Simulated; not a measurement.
Geometry relaxation of MoSi₂ (part 2 of 2)

Continued. System: MoSi₂ (3 atoms in the cell). Method: DFT, PBE, plane waves, PAW, no spin polarisation; cutoff 420 eV, 18×18×18 k-mesh, Gaussian smearing of 0.1 eV. The structure derives from an entry of the Crystallography Open Database. Some settings of this run were made unusual or wrong on purpose.

Geometry of the input (Å; fractional positions):
```
-0.8596  0.8596  2.1037
0.8596  -0.8596  2.1037
0.8596  0.8596  -2.1037
Si 0.3351  0.3351  0.0000
Si 0.6649  0.6649  0.0000
Mo 0.0000  0.0000  0.0000
```

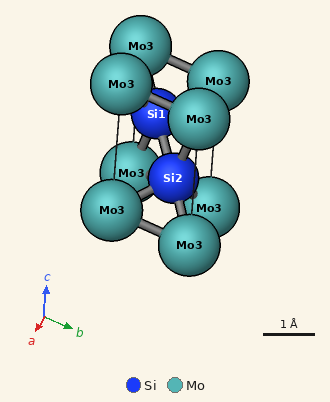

Fig. 1: The geometry at step 3 of the log (ball-and-stick view of the reduced cell, seen at an oblique angle; atoms are numbered from 1 in the order of the input).

### Log, continued
```
SCF iter   1: F=—  HF=-5927.946486 eV  |F-HF|=—  |Δ(HF+E_count)|=         —  Δρ=1.61e-3  dr2=1.35e-4  ethr=6.40e-7  ⟨swp⟩=2.0  Hψ=65279  notcnv=0
preconditioner: auto → none  [metal: Δε(μ)=0.008 eV  Ē_g=37.236 eV  σ=0.100 eV  W_gap=0.04  n_scr=2 (ndim 8)  ℏωp=65.0 eV  f_vac=0.000  D(μ)=0.28/eV (n_scr^D=2)]
SCF iter   2: F=—  HF=-5927.946434 eV  |F-HF|=—  |Δ(HF+E_count)|=   5.13e-5  Δρ=4.69e-4  dr2=5.06e-6  ethr=6.13e-7  ⟨swp⟩=3.8  Hψ=15441  notcnv=0
SCF iter   3: F=—  HF=-5927.946434 eV  |F-HF|=—  |Δ(HF+E_count)|=   5.00e-7  Δρ=2.14e-4  dr2=5.74e-7  ethr=1.36e-9  ⟨swp⟩=22.7  Hψ=83625  notcnv=0
SCF iter   4: F=-5927.946434 eV  HF=-5927.946434 eV  |F-HF|=1.76e-8  |Δ(HF+E_count)|=   1.74e-7  Δρ=2.54e-5  dr2=3.09e-8  ethr=1.36e-9  ⟨swp⟩=13.3  Hψ=57892  notcnv=0
SCF 6 converged in 4 iterations: F = -5927.946434 eV  dr2 = 3.09e-8
relax step   6: F+E_penalty+E_count = -5927.94643391 eV  Δ(F+E_penalty+E_count) = -3.510e-4 eV  max|allowed force component| = 3.602e-2 eV/Å  Δτ_max = 0.0007 Å  P = +12624.932 GPa  Ω = 6.217 Å³  fix = [volume]  reactions: volume +12624.932 GPa  (4 SCF iters, dr2 threshold 3.00e-7 eV, accepted)
iter 1 solved again at ethr=3.88e-9 eV; its pass at ethr=3.10e-3 eV (dr2=8.55e-7 eV) is discarded
SCF iter   1: F=—  HF=-5927.946440 eV  |F-HF|=—  |Δ(HF+E_count)|=         —  Δρ=1.46e-4  dr2=8.54e-7  ethr=3.88e-9  ⟨swp⟩=2.7  Hψ=66451  notcnv=0
preconditioner: auto → none  [metal: Δε(μ)=0.013 eV  Ē_g=37.253 eV  σ=0.100 eV  W_gap=0.07  n_scr=2 (ndim 8)  ℏωp=65.0 eV  f_vac=0.000  D(μ)=0.28/eV (n_scr^D=2)]
SCF iter   2: F=-5927.946438 eV  HF=-5927.946438 eV  |F-HF|=2.66e-8  |Δ(HF+E_count)|=   1.90e-6  Δρ=5.35e-5  dr2=5.73e-8  ethr=1.36e-9  ⟨swp⟩=13.5  Hψ=69335  notcnv=0
SCF 7 converged in 2 iterations: F = -5927.946438 eV  dr2 = 5.73e-8
relax step   7: F+E_penalty+E_count = -5927.94643786 eV  Δ(F+E_penalty+E_count) = -3.952e-6 eV  max|allowed force component| = 7.798e-3 eV/Å  Δτ_max = 0.0001 Å  P = +12624.951 GPa  Ω = 6.217 Å³  fix = [volume]  reactions: volume +12624.951 GPa  (2 SCF iters, dr2 threshold 3.00e-7 eV, accepted)
iter 1 solved again at ethr=4.88e-10 eV; its pass at ethr=3.10e-3 eV (dr2=1.07e-7 eV) is discarded
SCF iter   1: F=—  HF=-5927.946440 eV  |F-HF|=—  |Δ(HF+E_count)|=         —  Δρ=5.12e-5  dr2=1.08e-7  ethr=4.88e-10  ⟨swp⟩=1.4  Hψ=64296  notcnv=0
preconditioner: auto → none  [metal: Δε(μ)=0.012 eV  Ē_g=37.254 eV  σ=0.100 eV  W_gap=0.07  n_scr=2 (ndim 8)  ℏωp=65.0 eV  f_vac=0.000  D(μ)=0.28/eV (n_scr^D=2)]
SCF iter   2: F=-5927.946438 eV  HF=-5927.946438 eV  |F-HF|=2.74e-9  |Δ(HF+E_count)|=   1.63e-6  Δρ=1.53e-5  dr2=4.83e-9  ethr=1.65e-10  ⟨swp⟩=11.1  Hψ=64109  notcnv=0
SCF 8 converged in 2 iterations: F = -5927.946438 eV  dr2 = 4.83e-9
relax step   8: F+E_penalty+E_count = -5927.94643798 eV  Δ(F+E_penalty+E_count) = -1.167e-7 eV  max|allowed force component| = 1.069e-3 eV/Å  Δτ_max = 0.0000 Å  P = +12624.970 GPa  Ω = 6.217 Å³  energy of the carried Pulay correction = -6.612e-17 eV  fix = [volume]  reactions: volume +12624.970 GPa  (2 SCF iters, dr2 threshold 3.62e-8 eV, accepted)
Initial wavefunctions: pseudopotential atomic-orbital guess (no wavefunctions were taken with the density)
iter 1 solved again at ethr=4.17e-7 eV; its pass at ethr=3.10e-3 eV (dr2=9.17e-5 eV) is discarded
SCF iter   1: F=—  HF=-5927.982360 eV  |F-HF|=—  |Δ(HF+E_count)|=         —  Δρ=3.03e-3  dr2=8.40e-5  ethr=4.17e-7  ⟨swp⟩=8.6  Hψ=129385  notcnv=1
preconditioner: auto → none  [metal: Δε(μ)=0.011 eV  Ē_g=37.253 eV  σ=0.100 eV  W_gap=0.06  n_scr=2 (ndim 8)  ℏωp=65.0 eV  f_vac=0.000  D(μ)=0.28/eV (n_scr^D=2)]
SCF iter   2: F=—  HF=-5927.982352 eV  |F-HF|=—  |Δ(HF+E_count)|=   8.65e-6  Δρ=1.47e-3  dr2=1.89e-5  ethr=3.82e-7  ⟨swp⟩=1.7  Hψ=8507  notcnv=0
SCF iter   3: F=—  HF=-5927.982353 eV  |F-HF|=—  |Δ(HF+E_count)|=   9.43e-7  Δρ=7.43e-5  dr2=1.81e-7  ethr=8.57e-8  ⟨swp⟩=3.3  Hψ=14036  notcnv=0
SCF iter   4: F=—  HF=-5927.982353 eV  |F-HF|=—  |Δ(HF+E_count)|=   3.26e-7  Δρ=3.46e-5  dr2=2.70e-8  ethr=8.24e-10  ⟨swp⟩=5.0  Hψ=21796  notcnv=0
SCF iter   5: F=—  HF=-5927.982353 eV  |F-HF|=—  |Δ(HF+E_count)|=   4.65e-9  Δρ=5.82e-6  dr2=4.40e-10  ethr=1.23e-10  ⟨swp⟩=4.0  Hψ=16458  notcnv=0
SCF iter   6: F=-5927.982353 eV  HF=-5927.982353 eV  |F-HF|=6.28e-11  |Δ(HF+E_count)|=  3.99e-10  Δρ=2.22e-6  dr2=9.84e-11  ethr=1.00e-12  ⟨swp⟩=22.9  Hψ=87320  notcnv=0
SCF 9 converged in 6 iterations: F = -5927.982353 eV  dr2 = 9.84e-11
  Residual-converged pass: ⟨swp⟩=1.0  Hψ=9137  notcnv=0  max |occ|·‖R‖ = 1.6e-7 eV (tolerance 2.3e-7 eV)  dr2=9.84e-11  dr2_onsite=9.02e-12  max |Δocc| = 1.5e-9
  greatest PAW one-centre occupation: 1.372 electrons in one spin orbital (limit 2), on the Mo atom at site 2 (counted from 0), in its partial waves of l = 1
relax step   9: F+E_penalty+E_count = -5927.98235288 eV  Δ(F+E_penalty+E_count) = -3.591e-2 eV  max|allowed force component| = 8.883e-2 eV/Å  Δτ_max = 0.0000 Å  P = +12627.480 GPa  Ω = 6.217 Å³  fix = [volume]  reactions: volume +12627.480 GPa  stress off target by 1.22e1 GPa on what of the cell is left free  SCF on the basis re-selected at this cell (its energy is not comparable with the rows above)  (6 SCF iters)
basis re-selected at this cell: Δ(F+E_penalty+E_count) = -3.591e-2 eV, ΔP = +2.510 GPa vs the last step (what re-selecting the basis moved, of the pressure what is left beyond the Pulay correction that the steps carried, after the strain that the cell walked since its last selection, with what the two solves' SCF thresholds leave and, on support functions, any second-order correction that the steps lacked; it is no measure of the basis error at this ecutwfc). This SCF's stress stands 1.22e1 GPa from its target on what of the cell is left free (relax.cell.stress_tol is 1.00e-1 GPa) and its largest allowed force component is 8.88e-2 eV/Å (relax.f_tol is 1.00e-2 eV/Å): not within both, so this SCF does not close the relaxation
iter 1 solved again at ethr=6.04e-8 eV; its pass at ethr=3.10e-3 eV (dr2=1.33e-5 eV) is discarded
SCF iter   1: F=—  HF=-5927.982598 eV  |F-HF|=—  |Δ(HF+E_count)|=         —  Δρ=9.44e-4  dr2=1.27e-5  ethr=6.04e-8  ⟨swp⟩=4.3  Hψ=72838  notcnv=0
preconditioner: auto → none  [metal: Δε(μ)=0.011 eV  Ē_g=37.237 eV  σ=0.100 eV  W_gap=0.06  n_scr=2 (ndim 8)  ℏωp=65.0 eV  f_vac=0.000  D(μ)=0.28/eV (n_scr^D=2)]
SCF iter   2: F=—  HF=-5927.982592 eV  |F-HF|=—  |Δ(HF+E_count)|=   5.49e-6  Δρ=4.11e-4  dr2=2.19e-6  ethr=5.79e-8  ⟨swp⟩=1.9  Hψ=10161  notcnv=0
SCF iter   3: F=-5927.982592 eV  HF=-5927.982592 eV  |F-HF|=3.78e-8  |Δ(HF+E_count)|=   5.28e-7  Δρ=4.07e-5  dr2=5.95e-8  ethr=1.36e-9  ⟨swp⟩=16.3  Hψ=77362  notcnv=0
SCF 10 converged in 3 iterations: F = -5927.982592 eV  dr2 = 5.95e-8
relax step  10: F+E_penalty+E_count = -5927.98259163 eV  Δ(F+E_penalty+E_count) = -2.387e-4 eV  max|allowed force component| = 1.473e-3 eV/Å  Δτ_max = 0.0000 Å  P = +12628.727 GPa  Ω = 6.217 Å³  energy of the carried Pulay correction = -6.584e-5 eV  fix = [volume]  reactions: volume +12628.727 GPa  (3 SCF iters, dr2 threshold 3.00e-7 eV, accepted)
iter 1 solved again at ethr=4.29e-8 eV; its pass at ethr=3.10e-3 eV (dr2=9.43e-6 eV) is discarded
SCF iter   1: F=—  HF=-5927.982646 eV  |F-HF|=—  |Δ(HF+E_count)|=         —  Δρ=5.15e-5  dr2=6.50e-8  ethr=4.29e-8  ⟨swp⟩=10.8  Hψ=139429  notcnv=0
preconditioner: auto → none  [metal: Δε(μ)=0.012 eV  Ē_g=37.237 eV  σ=0.100 eV  W_gap=0.06  n_scr=2 (ndim 8)  ℏωp=65.0 eV  f_vac=0.000  D(μ)=0.28/eV (n_scr^D=2)]
SCF iter   2: F=—  HF=-5927.982644 eV  |F-HF|=—  |Δ(HF+E_count)|=   1.11e-6  Δρ=2.15e-5  dr2=4.41e-9  ethr=2.95e-10  ⟨swp⟩=6.3  Hψ=25005  notcnv=0
SCF iter   3: F=—  HF=-5927.982644 eV  |F-HF|=—  |Δ(HF+E_count)|=   1.46e-9  Δρ=9.70e-6  dr2=7.91e-10  ethr=2.01e-11  ⟨swp⟩=4.3  Hψ=17704  notcnv=0
SCF iter   4: F=-5927.982644 eV  HF=-5927.982644 eV  |F-HF|=3.64e-12  |Δ(HF+E_count)|=  3.62e-10  Δρ=5.94e-7  dr2=9.11e-12  ethr=1.00e-12  ⟨swp⟩=19.3  Hψ=87846  notcnv=0
SCF 11 converged in 4 iterations: F = -5927.982644 eV  dr2 = 9.11e-12
relax step  11: F+E_penalty+E_count = -5927.98264444 eV  Δ(F+E_penalty+E_count) = -5.280e-5 eV  max|allowed force component| = 2.341e-3 eV/Å  Δτ_max = 0.0000 Å  P = +12628.734 GPa  Ω = 6.217 Å³  fix = [volume]  reactions: volume +12628.734 GPa  stress off target by 8.05e-2 GPa on what of the cell is left free  SCF on the basis re-selected at this cell (its energy is not comparable with the rows above)  (4 SCF iters)
basis re-selected at this cell: Δ(F+E_penalty+E_count) = -5.280e-5 eV, ΔP = +0.007 GPa vs the last step (what re-selecting the basis moved, of the pressure what is left beyond the Pulay correction that the steps carried, after the strain that the cell walked since its last selection, with what the two solves' SCF thresholds leave and, on support functions, any second-order correction that the steps lacked; it is no measure of the basis error at this ecutwfc). This SCF's stress stands 8.05e-2 GPa from its target on what of the cell is left free (relax.cell.stress_tol is 1.00e-1 GPa) and its largest allowed force component is 2.34e-3 eV/Å (relax.f_tol is 1.00e-2 eV/Å): within both
SCF converged after 4 iterations
Free energy (F): -5927.982644 eV
Harris-Foulkes:  -5927.982644 eV  (|F-HF|=3.64e-12)
Internal energy: -5927.981231 eV  (E = F + TS)
E sigma→0 (E₀):  -5927.981938 eV
Entropy (-TS):   -0.001413 eV (-0.471 meV/atom)
Fermi energy:    99.455289 eV
--- Per-component energies (eV) ---
  E_band       = 1400.803783
  E_kinetic    = 995.349478
  E_local      = 287.785391  (includes V_loc(G=0)·N_el)
  E_nonlocal   = 524.253465
  E_hartree    = 165.183007
  E_xc         = -385.378691
  E_vxc        = -435.475929  (∫ρ·V_xc dr)
  E_paw        = -4348.911992  (= ΣΔE_a)
  E_vpaw       = -301.474598  (= ΣTr[D̂ρ^β])
  E_aug_tail   = 0.000025  (compensation charges beyond the density's cutoff)
  E_ewald      = -3166.261914
  E_smearing   = -0.001413  (= −TS)
  E_closure    = -0.000000  (closes the sum)
  Σ components = -5927.982644   (vs F -5927.982644, Δ=0.00e0)
--- Forces (eV/Å), atoms counted from 1 ---
  atom   1  Si    -0.00000000    -0.00000000    -0.00234124
  atom   2  Si     0.00000000     0.00000000     0.00234124
  atom   3  Mo     0.00000000    -0.00000000     0.00000000
  max |Σ_I F_I| component: 3.05e-16 eV/Å
--- Stress (GPa, compression-positive) ---
    12628.693993       0.000000       0.000000
        0.000000   12628.693993       0.000000
        0.000000      -0.000000   12628.814816
  P = ⅓ Tr σ = 12628.7343 GPa (126287.343 kbar)
--- Band table (eV; the first three rows and the last of 480) ---
  k-point 0: bands = ["10.4146", "37.8881", "53.8840", "53.8840", "61.2661", "62.8399", "76.0590", "86.2987", "86.2987", "86.6172", "98.8085", "104.2574", "110.7639", "110.7639", "111.3536"]
  k-point 1: bands = ["10.6871", "38.1004", "51.4723", "53.1415", "61.7060", "65.8287", "74.9554", "85.3890", "87.5420", "87.9971", "96.2889", "104.5928", "107.9526", "109.4193", "110.9400"]
  k-point 2: bands = ["11.5003", "38.7107", "47.4702", "51.2770", "62.8322", "71.5520", "72.8321", "83.0378", "89.6459", "90.7259", "91.7817", "105.3840", "106.3508", "106.8356", "111.5253"]
  k-point 479: bands = ["11.3163", "36.1572", "54.6166", "54.6166", "60.2967", "64.8208", "83.3912", "87.3412", "87.3412", "91.1419", "91.2291", "99.0285", "99.0285", "100.6603", "102.8975"]
--- Relaxed structure (9 steps of the walk, 9 accepted, 2 SCFs on fresh bases) ---
  F+E_penalty+E_count = -5927.98264444 eV   max|allowed force component| = 2.341e-3 eV/Å   (the final SCF, on the basis selected at the relaxed cell)
  cell:  # Å, volume = 6.2175 Å³
    - [-0.823369018337145, 0.823369018337145, 2.2927850571622677]
    - [0.823369018337145, -0.823369018337145, 2.2927850571622677]
    - [0.823369018337145, 0.823369018337145, -2.2927850571622677]
  atoms:
    - { symbol: Si, position: [0.3279545853409739, 0.3279545853409739, 6.241576796838535e-33] }
    - { symbol: Si, position: [0.6720454146590257, 0.6720454146590257, 6.532338277652061e-33] }
    - { symbol: Mo, position: [-4.638327299626639e-19, -4.63832729962676e-19, -1.2257024299396473e-32] }
```

### Trajectory as extended XYZ (Å, eV, eV/Å), 11 frames, from step=1 to step=11
```
3
Lattice="-0.8596 0.8596 2.1037 0.8596 -0.8596 2.1037 0.8596 0.8596 -2.1037" Properties=species:S:1:pos:R:3:forces:R:3 step=1 energy=-5924.75281 pressure_GPa=12666.33
Si    0.0000    0.0000    1.4099    0.0000   0.0000 -21.2641
Si    0.0000    0.0000    2.7976    0.0000   0.0000  21.2641
Mo    0.0000    0.0000    0.0000    0.0000   0.0000   0.0000
3
Lattice="-0.8572 0.8572 2.1152 0.8572 -0.8572 2.1152 0.8572 0.8572 -2.1152" Properties=species:S:1:pos:R:3:forces:R:3 step=2 energy=-5925.13505 pressure_GPa=12660.27
Si    0.0000    0.0000    1.4153    0.0000   0.0000 -19.6177
Si    0.0000    0.0000    2.8151    0.0000   0.0000  19.6177
Mo    0.0000    0.0000    0.0000    0.0000   0.0000   0.0000
3
Lattice="-0.8372 0.8372 2.2178 0.8372 -0.8372 2.2178 0.8372 0.8372 -2.2178" Properties=species:S:1:pos:R:3:forces:R:3 step=3 energy=-5927.54580 pressure_GPa=12617.82
Si    0.0000    0.0000    1.4572    0.0000   0.0000   0.4267
Si    0.0000    0.0000    2.9783    0.0000   0.0000  -0.4267
Mo    0.0000    0.0000    0.0000    0.0000   0.0000   0.0000
3
Lattice="-0.8206 0.8206 2.3085 0.8206 -0.8206 2.3085 0.8206 0.8206 -2.3085" Properties=species:S:1:pos:R:3:forces:R:3 step=4 energy=-5927.90007 pressure_GPa=12642.17
Si    0.0000    0.0000    1.5187    0.0000   0.0000  -4.2593
Si    0.0000    0.0000    3.0983    0.0000   0.0000   4.2593
Mo    0.0000    0.0000    0.0000    0.0000   0.0000   0.0000
3
Lattice="-0.8237 0.8237 2.2908 0.8237 -0.8237 2.2908 0.8237 0.8237 -2.2908" Properties=species:S:1:pos:R:3:forces:R:3 step=5 energy=-5927.94608 pressure_GPa=12623.98
Si    0.0000    0.0000    1.5018    0.0000   0.0000   0.5354
Si    0.0000    0.0000    3.0797    0.0000   0.0000  -0.5354
Mo    0.0000    0.0000    0.0000    0.0000   0.0000   0.0000
3
Lattice="-0.8237 0.8237 2.2907 0.8237 -0.8237 2.2907 0.8237 0.8237 -2.2907" Properties=species:S:1:pos:R:3:forces:R:3 step=6 energy=-5927.94643 pressure_GPa=12624.93
Si    0.0000    0.0000    1.5025    0.0000   0.0000  -0.0360
Si    0.0000    0.0000    3.0789    0.0000   0.0000   0.0360
Mo    0.0000    0.0000    0.0000    0.0000   0.0000   0.0000
3
Lattice="-0.8237 0.8237 2.2909 0.8237 -0.8237 2.2909 0.8237 0.8237 -2.2909" Properties=species:S:1:pos:R:3:forces:R:3 step=7 energy=-5927.94644 pressure_GPa=12624.95
Si    0.0000    0.0000    1.5026    0.0000   0.0000   0.0078
Si    0.0000    0.0000    3.0792    0.0000   0.0000  -0.0078
Mo    0.0000    0.0000    0.0000    0.0000   0.0000   0.0000
3
Lattice="-0.8237 0.8237 2.2908 0.8237 -0.8237 2.2908 0.8237 0.8237 -2.2908" Properties=species:S:1:pos:R:3:forces:R:3 step=8 energy=-5927.94644 pressure_GPa=12624.97
Si    0.0000    0.0000    1.5025    0.0000   0.0000  -0.0011
Si    0.0000    0.0000    3.0791    0.0000   0.0000   0.0011
Mo    0.0000    0.0000    0.0000    0.0000   0.0000   0.0000
3
Lattice="-0.8237 0.8237 2.2908 0.8237 -0.8237 2.2908 0.8237 0.8237 -2.2908" Properties=species:S:1:pos:R:3:forces:R:3 step=9 energy=-5927.98235 pressure_GPa=12627.48
Si    0.0000    0.0000    1.5025    0.0000   0.0000   0.0888
Si    0.0000    0.0000    3.0791    0.0000   0.0000  -0.0888
Mo    0.0000    0.0000    0.0000    0.0000   0.0000   0.0000
3
Lattice="-0.8234 0.8234 2.2928 0.8234 -0.8234 2.2928 0.8234 0.8234 -2.2928" Properties=species:S:1:pos:R:3:forces:R:3 step=10 energy=-5927.98259 pressure_GPa=12628.73
Si    0.0000    0.0000    1.5039    0.0000   0.0000  -0.0015
Si    0.0000    0.0000    3.0817    0.0000   0.0000   0.0015
Mo    0.0000    0.0000    0.0000    0.0000   0.0000   0.0000
3
Lattice="-0.8234 0.8234 2.2928 0.8234 -0.8234 2.2928 0.8234 0.8234 -2.2928" Properties=species:S:1:pos:R:3:forces:R:3 step=11 energy=-5927.98264 pressure_GPa=12628.73
Si    0.0000    0.0000    1.5039    0.0000   0.0000  -0.0023
Si    0.0000    0.0000    3.0817    0.0000   0.0000   0.0023
Mo    0.0000    0.0000    0.0000    0.0000   0.0000   0.0000
```

### What the run reported

```csv
quantity,value
outcome,converged
space group (tolerance 0.01 Å),I4/mmm (139)
electrons treated,22
free energy,−5927.9826 eV
Fermi energy,99.455 eV
gap on the k-point mesh,none (metallic)
pressure,12628.73 GPa
final volume,6.22 Å³
largest force (length of the vector) at the end,0.002 eV/Å
final cell,"a = 2.572 Å, b = 2.572 Å, c = 2.572 Å, α = 142.65°, β = 142.65°, γ = 53.85°"
hardware,"1 thread of AMD EPYC (Zen 3), 189 GiB of memory available, shared host"
wall time,2.5 min
peak memory,0.48 GiB
```

A setting was made wrong on purpose: a lattice far too small (`crystal.lattice`). The atoms are squeezed together and the pressure is enormous. The program still converged; that alone doesn't make its numbers results for the intended system.
